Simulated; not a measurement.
# WO₃: geometry relaxation (part 1 of 2)

System: WO₃ (P4/nmm, 8 atoms in the cell).
Method: DFT PBEsol, scalar-relativistic, plane waves, PAW, no spin polarisation.

The structure derives from an entry of the Crystallography Open Database.

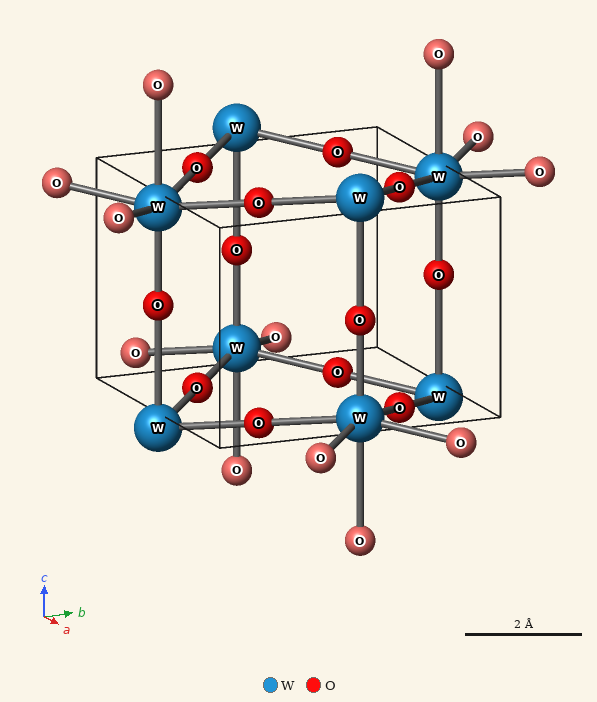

*The input geometry (ball-and-stick view of the cell of the calculation, seen slightly off an axis; neighbours outside the cell are drawn fainter). An atom can appear more than once, as a periodic image.*

Near neighbours in the periodic cell (some may lie outside the picture): W has 6 O at 1.75 to 2.19 Å; O has 2 W at 1.75 to 2.19 Å.

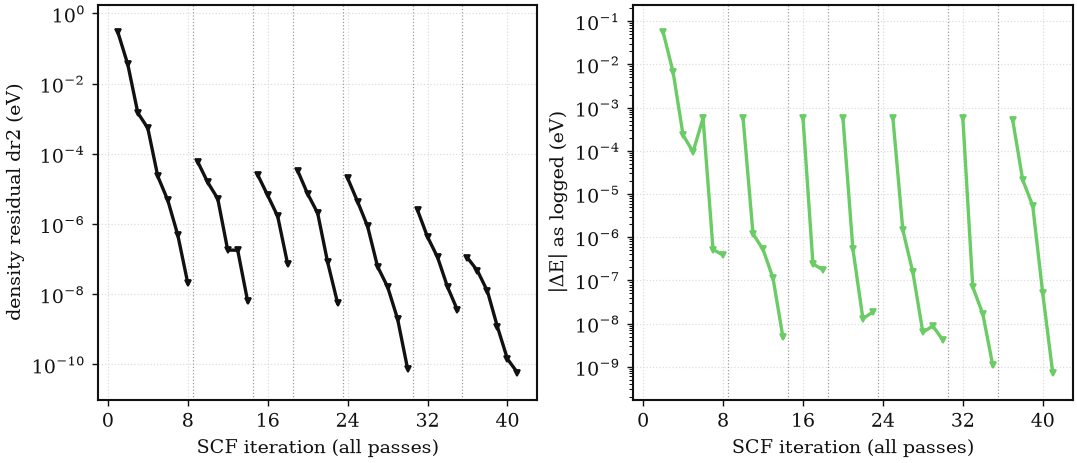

*Convergence of the self-consistent field: density residual dr2 and size of the energy change against the SCF iteration. The dotted lines part the SCF passes of the relaxation: geometry steps, rejected trials and re-solves on a re-selected basis.*

The 7 passes take 4 to 8 iterations each, 41 in all.

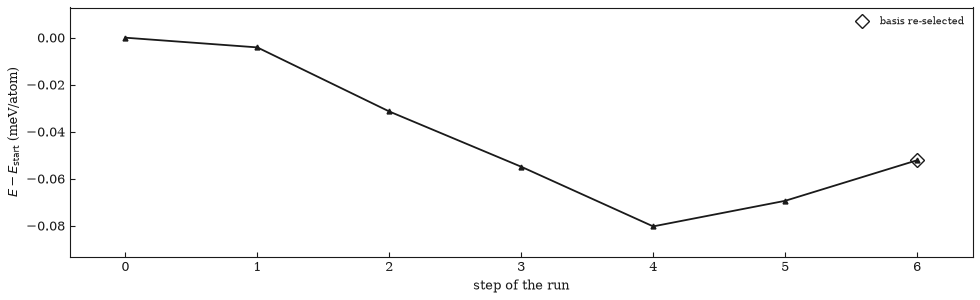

*Progress of the relaxation, step by step (the first geometry is step 0 here and step 1 in the log).*

After 5 geometry steps the energy has fallen by 0.1 meV per atom. Largest force component: 0.018 eV/Å at the start, under 0.0001 eV/Å at the end. Pressure: 0.05 GPa at the start and 0.00 GPa at the end. The largest moves relative to the cell, 0.006 Å, are those of W1 and W2. By element the largest moves are W 0.006 Å, O 0.001 Å. Among the contacts that change: W1–O7 2.188 → 2.178 Å. The space group stays P4/nmm (No. 129). A last SCF at the same geometry on a re-selected plane-wave basis shifts the energy by +0.0 meV per atom. (Atoms are counted from 1 in the order of the input.)

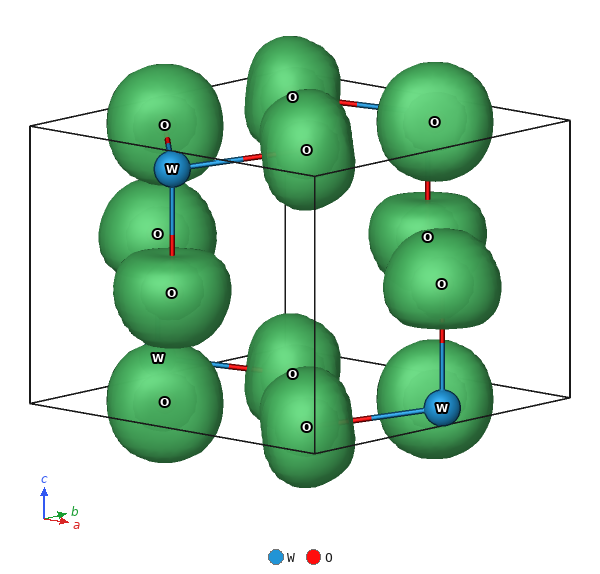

*Isosurface of the electron localisation function at 0.75 (green), seen at an oblique angle. Only the valence region is drawn (cores and ρ < 0.01 e/Å³ removed). Sticks mark near contacts. The outline is the cell set on symmetry axes.*

Along the contacts the grid gives the following. W–O (1.75 Å): the ELF peaks at about 0.75 in the valence shell of O, 0.5 Å from its nucleus, and drops to about 0.30 between the two atoms. W–O (1.90 Å): the ELF peaks at about 0.80 in the valence shell of O, 0.6 Å from its nucleus, and drops to about 0.25 between the two atoms. Core electrons are frozen (PAW), so the fields are smoothed inside the atomic spheres.

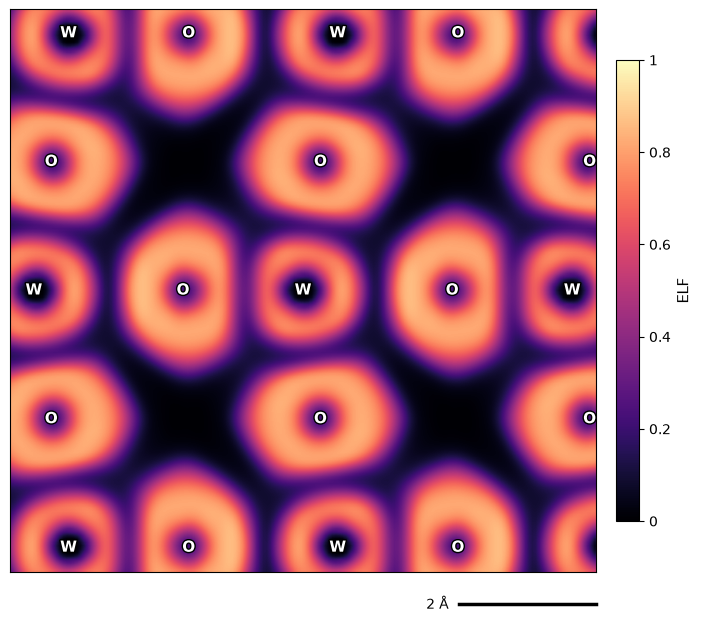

*Electron localisation function on the (110) plane of the conventional cell.*

The section cuts through W and O sites. W–O (1.75 Å): the ELF peaks at about 0.75 in the valence shell of O, 0.5 Å from its nucleus, and drops to about 0.30 between the two atoms. W–O (1.90 Å): the ELF peaks at about 0.80 in the valence shell of O, 0.6 Å from its nucleus, and drops to about 0.25 between the two atoms. The strong features right at W lie inside the PAW spheres (semicore, d or f shells) and say nothing about bonding.

The input that produced these results follows, with the program's output.

**Input file**
```yaml
crystal:
  lattice:
    - [5.3099646729, 0.0, 0.0]
    - [0.0, 5.3099646729, 0.0]
    - [0.0, 0.0, 3.9409681278]
  atoms:
    - { symbol: W, position: [0.5, 0.0, 0.9339753012] }
    - { symbol: W, position: [0.0, 0.5, 0.0660246988] }
    - { symbol: O, position: [0.25, 0.75, 0.0] }
    - { symbol: O, position: [0.75, 0.75, 0.0] }
    - { symbol: O, position: [0.75, 0.25, 0.0] }
    - { symbol: O, position: [0.25, 0.25, 0.0] }
    - { symbol: O, position: [0.5, 0.0, 0.489046968] }
    - { symbol: O, position: [0.0, 0.5, 0.510953032] }
basis:
  ecutwfc: 420
kpoints:
  mp_grid: { grid: [8, 8, 10] }
hamiltonian:
  xc: pbesol
scf:
  occupations: { method: gaussian, width: 0.02 }
output:
  forces: true
  stress: true
  eigenvalues: true
  write_density: true
  write_potential: true
  elf: true
  volumetric_format: npy
relax:
  adjacent_minimum: "off"
  f_tol: 0.005
  max_steps: 80
  cell: { stress_tol: 0.05 }
```

Launched with:
```bash
dft run input.yaml --threads 4 --pin off --max-ram 9216MiB --backend cpu --events-out ev --progress --plain --runs-dir out
```

**What the program printed**
```
Engine: dft, x86_64-unknown-linux-gnu
Pseudopotentials: kind: paw
Pseudopotential: W, paw, valence charge 14, recommended cutoff 420 eV (normal), W.paw
Pseudopotential: O, paw, valence charge 6, recommended cutoff 420 eV (normal), O.paw
Functional definition: PBEsol
  exchange = pbesol_x
  correlation = pbesol_c
Crystal: 8 atoms, lattice volume = 111.118 Å³
Basis set: ecut = 420 eV, 2141 PW (Γ), exchange–correlation on 72×72×54 points (8 copies of the dense FFT grid, shifted against one another)
Bands: 40, of which v1, the nominal top of the filled ones, is band 32 counted from 1 (31 counted from 0)
Symmetry: 16 space group operations
Space group: P4/nmm (ITA 129), of the structure as read, at distance tolerance 4.8e-5 Å
k-points: 90 of 640
Non-local potential: W, projectors of the file, l = 0: 3, l = 1: 2, l = 2: 2, l = 3: 1
Non-local potential: O, projectors of the file, l = 0: 2, l = 1: 2, l = 2: 1
PAW form: soft (Blöchl's): semilocal exchange-correlation on the pseudo side does not see the compensation charge
PAW frozen core: W, regenerated for the run's functional, and the local potential with it (the file was generated under x = pbe(κ = 0.804, μ = 0.2195149727645171), c = pbe(β = 0.06672455060314922))
PAW frozen core: O, regenerated for the run's functional, and the local potential with it (the file was generated under x = pbe(κ = 0.804, μ = 0.2195149727645171), c = pbe(β = 0.06672455060314922))
PAW one-centre angular grid: W, 590 points (default); XC on 64 Gauss nodes
PAW one-centre angular grid: O, 110 points (default); XC on 64 Gauss nodes
Initial density: superposition of atomic densities (neutral atoms: chi_scale 0, normalization atom), corrected by the library's trained network
Initial wavefunctions: pseudopotential atomic-orbital guess
Functional: x = pbesol(κ = 0.804, μ = 0.12345679012345678), c = pbesol(β = 0.046)
SCF iter   1: F=—  HF=-23880.497185 eV  |F-HF|=—  |Δ(HF+E_count)|=         —  Δρ=1.73e-2  dr2=2.95e-1  ethr=1.77e-3  ⟨swp⟩=6.1  Hψ=14550  notcnv=0
preconditioner: auto → Resta (q_TF=auto, 2.489 Å⁻¹)  ε∞=5.7  [insulator: Δε(μ)=0.309 eV  Ē_g=11.309 eV  σ=0.020 eV  W_gap=1.00  n_scr=30 (ndim 8)  ℏωp=24.4 eV  f_vac=0.198  D(μ)=0.00/eV (n_scr^D=0)  ε∞_Penn≈5.7]
SCF iter   2: F=—  HF=-23880.441266 eV  |F-HF|=—  |Δ(HF+E_count)|=   5.59e-2  Δρ=5.85e-3  dr2=3.51e-2  ethr=4.61e-4  ⟨swp⟩=2.0  Hψ=6443  notcnv=0  defer=170
SCF iter   3: F=—  HF=-23880.434615 eV  |F-HF|=—  |Δ(HF+E_count)|=   6.65e-3  Δρ=1.52e-3  dr2=1.47e-3  ethr=5.48e-5  ⟨swp⟩=2.0  Hψ=5600  notcnv=0  defer=170
SCF iter   4: F=—  HF=-23880.434845 eV  |F-HF|=—  |Δ(HF+E_count)|=   2.30e-4  Δρ=7.28e-4  dr2=5.43e-4  ethr=2.30e-6  ⟨swp⟩=2.0  Hψ=6836  notcnv=0  defer=170
SCF iter   5: F=—  HF=-23880.434751 eV  |F-HF|=—  |Δ(HF+E_count)|=   9.40e-5  Δρ=1.66e-4  dr2=2.29e-5  ethr=8.49e-7  ⟨swp⟩=2.0  Hψ=5097  notcnv=0  defer=170
SCF iter   6: F=—  HF=-23880.434182 eV  |F-HF|=—  |Δ(HF+E_count)|=   5.69e-4  Δρ=5.43e-5  dr2=4.76e-6  ethr=3.58e-8  ⟨swp⟩=2.0  Hψ=6007  notcnv=0  defer=170
SCF iter   7: F=—  HF=-23880.434181 eV  |F-HF|=—  |Δ(HF+E_count)|=   5.17e-7  Δρ=1.71e-5  dr2=4.89e-7  ethr=7.44e-9  ⟨swp⟩=2.2  Hψ=4005  notcnv=0  defer=170
SCF iter   8: F=-23880.434182 eV  HF=-23880.434182 eV  |F-HF|=4.02e-8  |Δ(HF+E_count)|=   3.84e-7  Δρ=3.18e-6  dr2=2.08e-8  ethr=1.56e-10  ⟨swp⟩=15.0  Hψ=25688  notcnv=0
SCF 1 converged in 8 iterations: F = -23880.434182 eV  dr2 = 2.08e-8
  greatest PAW one-centre occupation: 1.000 electrons in one spin orbital (limit 2), on the W atom at site 1 (counted from 0), in its partial waves of l = 0
relax step   1: F+E_penalty+E_count = -23880.43418192 eV  Δ(F+E_penalty+E_count) = +0.000e0 eV  max|allowed force component| = 1.763e-2 eV/Å  Δτ_max = 0.0000 Å  P = +0.054 GPa  Ω = 111.118 Å³  (8 SCF iters, dr2 threshold 1.00e-7 eV, accepted)
Crystal: 8 atoms, lattice volume = 111.164 Å³
Initial density: handed on by an earlier stage of this run
Initial wavefunctions: those handed on with the density
iter 1 solved again at ethr=9.88e-8 eV; its pass at ethr=3.10e-3 eV (dr2=6.32e-5 eV) is discarded
SCF iter   1: F=—  HF=-23880.434804 eV  |F-HF|=—  |Δ(HF+E_count)|=         —  Δρ=3.58e-4  dr2=5.90e-5  ethr=9.88e-8  ⟨swp⟩=2.7  Hψ=16780  notcnv=0
preconditioner: auto → Resta (q_TF=auto, 2.488 Å⁻¹)  ε∞=5.6  [insulator: Δε(μ)=0.567 eV  Ē_g=11.430 eV  σ=0.020 eV  W_gap=1.00  n_scr=30 (ndim 8)  ℏωp=24.4 eV  f_vac=0.200  D(μ)=0.00/eV (n_scr^D=0)  ε∞_Penn≈5.6]
SCF iter   2: F=—  HF=-23880.434217 eV  |F-HF|=—  |Δ(HF+E_count)|=   5.87e-4  Δρ=1.88e-4  dr2=1.54e-5  ethr=9.22e-8  ⟨swp⟩=2.9  Hψ=5831  notcnv=0
SCF iter   3: F=—  HF=-23880.434215 eV  |F-HF|=—  |Δ(HF+E_count)|=   1.19e-6  Δρ=8.44e-5  dr2=5.30e-6  ethr=2.41e-8  ⟨swp⟩=2.5  Hψ=5670  notcnv=0
SCF iter   4: F=—  HF=-23880.434215 eV  |F-HF|=—  |Δ(HF+E_count)|=   5.23e-7  Δρ=1.38e-5  dr2=1.81e-7  ethr=8.29e-9  ⟨swp⟩=2.6  Hψ=5835  notcnv=0
SCF iter   5: F=—  HF=-23880.434215 eV  |F-HF|=—  |Δ(HF+E_count)|=   1.13e-7  Δρ=1.27e-5  dr2=1.79e-7  ethr=2.29e-10  ⟨swp⟩=9.5  Hψ=24162  notcnv=0
SCF iter   6: F=-23880.434215 eV  HF=-23880.434215 eV  |F-HF|=1.04e-8  |Δ(HF+E_count)|=   4.76e-9  Δρ=1.99e-6  dr2=6.21e-9  ethr=2.29e-10  ⟨swp⟩=7.2  Hψ=24281  notcnv=0
SCF 2 converged in 6 iterations: F = -23880.434215 eV  dr2 = 6.21e-9
relax step   2: F+E_penalty+E_count = -23880.43421498 eV  Δ(F+E_penalty+E_count) = -3.306e-5 eV  max|allowed force component| = 3.408e-2 eV/Å  Δτ_max = 0.0024 Å  P = +0.003 GPa  Ω = 111.164 Å³  energy of the carried Pulay correction = -1.955e-4 eV  (6 SCF iters, dr2 threshold 1.46e-7 eV, accepted)
Crystal: 8 atoms, lattice volume = 111.143 Å³
iter 1 solved again at ethr=4.17e-8 eV; its pass at ethr=3.10e-3 eV (dr2=2.67e-5 eV) is discarded
SCF iter   1: F=—  HF=-23880.435014 eV  |F-HF|=—  |Δ(HF+E_count)|=         —  Δρ=2.41e-4  dr2=2.53e-5  ethr=4.17e-8  ⟨swp⟩=3.1  Hψ=17529  notcnv=0
preconditioner: auto → Resta (q_TF=auto, 2.489 Å⁻¹)  ε∞=5.6  [insulator: Δε(μ)=0.568 eV  Ē_g=11.430 eV  σ=0.020 eV  W_gap=1.00  n_scr=30 (ndim 8)  ℏωp=24.4 eV  f_vac=0.200  D(μ)=0.00/eV (n_scr^D=0)  ε∞_Penn≈5.6]
SCF iter   2: F=—  HF=-23880.434433 eV  |F-HF|=—  |Δ(HF+E_count)|=   5.81e-4  Δρ=1.29e-4  dr2=6.55e-6  ethr=3.95e-8  ⟨swp⟩=2.0  Hψ=5503  notcnv=0
SCF iter   3: F=—  HF=-23880.434433 eV  |F-HF|=—  |Δ(HF+E_count)|=   2.40e-7  Δρ=6.39e-5  dr2=1.67e-6  ethr=1.02e-8  ⟨swp⟩=2.0  Hψ=5264  notcnv=0
SCF iter   4: F=-23880.434433 eV  HF=-23880.434433 eV  |F-HF|=2.23e-8  |Δ(HF+E_count)|=   1.75e-7  Δρ=7.59e-6  dr2=7.21e-8  ethr=1.13e-10  ⟨swp⟩=8.0  Hψ=26045  notcnv=0
SCF 3 converged in 4 iterations: F = -23880.434433 eV  dr2 = 7.21e-8
relax step   3: F+E_penalty+E_count = -23880.43443270 eV  Δ(F+E_penalty+E_count) = -2.177e-4 eV  max|allowed force component| = 3.259e-2 eV/Å  Δτ_max = 0.0020 Å  P = -0.006 GPa  Ω = 111.143 Å³  energy of the carried Pulay correction = -1.044e-4 eV  (4 SCF iters, dr2 threshold 7.26e-8 eV, accepted)
Crystal: 8 atoms, lattice volume = 111.113 Å³
iter 1 solved again at ethr=5.01e-8 eV; its pass at ethr=3.10e-3 eV (dr2=3.21e-5 eV) is discarded
SCF iter   1: F=—  HF=-23880.435205 eV  |F-HF|=—  |Δ(HF+E_count)|=         —  Δρ=2.46e-4  dr2=3.31e-5  ethr=5.01e-8  ⟨swp⟩=2.7  Hψ=16539  notcnv=0
preconditioner: auto → Resta (q_TF=auto, 2.489 Å⁻¹)  ε∞=5.6  [insulator: Δε(μ)=0.569 eV  Ē_g=11.428 eV  σ=0.020 eV  W_gap=1.00  n_scr=30 (ndim 8)  ℏωp=24.4 eV  f_vac=0.199  D(μ)=0.00/eV (n_scr^D=0)  ε∞_Penn≈5.6]
SCF iter   2: F=—  HF=-23880.434622 eV  |F-HF|=—  |Δ(HF+E_count)|=   5.83e-4  Δρ=1.35e-4  dr2=7.24e-6  ethr=5.01e-8  ⟨swp⟩=2.0  Hψ=5300  notcnv=0
SCF iter   3: F=—  HF=-23880.434621 eV  |F-HF|=—  |Δ(HF+E_count)|=   5.26e-7  Δρ=6.37e-5  dr2=2.06e-6  ethr=1.13e-8  ⟨swp⟩=2.0  Hψ=5493  notcnv=0
SCF iter   4: F=—  HF=-23880.434621 eV  |F-HF|=—  |Δ(HF+E_count)|=   1.30e-8  Δρ=9.52e-6  dr2=8.19e-8  ethr=3.23e-9  ⟨swp⟩=2.4  Hψ=4899  notcnv=0
SCF iter   5: F=-23880.434621 eV  HF=-23880.434621 eV  |F-HF|=1.29e-9  |Δ(HF+E_count)|=   1.85e-8  Δρ=2.28e-6  dr2=5.60e-9  ethr=1.04e-10  ⟨swp⟩=9.4  Hψ=23343  notcnv=0
SCF 4 converged in 5 iterations: F = -23880.434621 eV  dr2 = 5.60e-9
relax step   4: F+E_penalty+E_count = -23880.43462140 eV  Δ(F+E_penalty+E_count) = -1.887e-4 eV  max|allowed force component| = 5.199e-3 eV/Å  Δτ_max = 0.0020 Å  P = -0.025 GPa  Ω = 111.113 Å³  energy of the carried Pulay correction = +2.202e-5 eV  (5 SCF iters, dr2 threshold 6.64e-8 eV, accepted)
Crystal: 8 atoms, lattice volume = 111.067 Å³
iter 1 solved again at ethr=3.40e-8 eV; its pass at ethr=3.10e-3 eV (dr2=2.18e-5 eV) is discarded
```

Time and hardware: the PBEsol cell relaxation behind this (8 atoms in its input) needed 2 min of wall time on 4 threads of Intel Xeon at 2.5 GHz (Skylake/Cascade Lake), with a peak memory of 0.66 GiB. The host was shared, so the time is rough. The program was a development build.
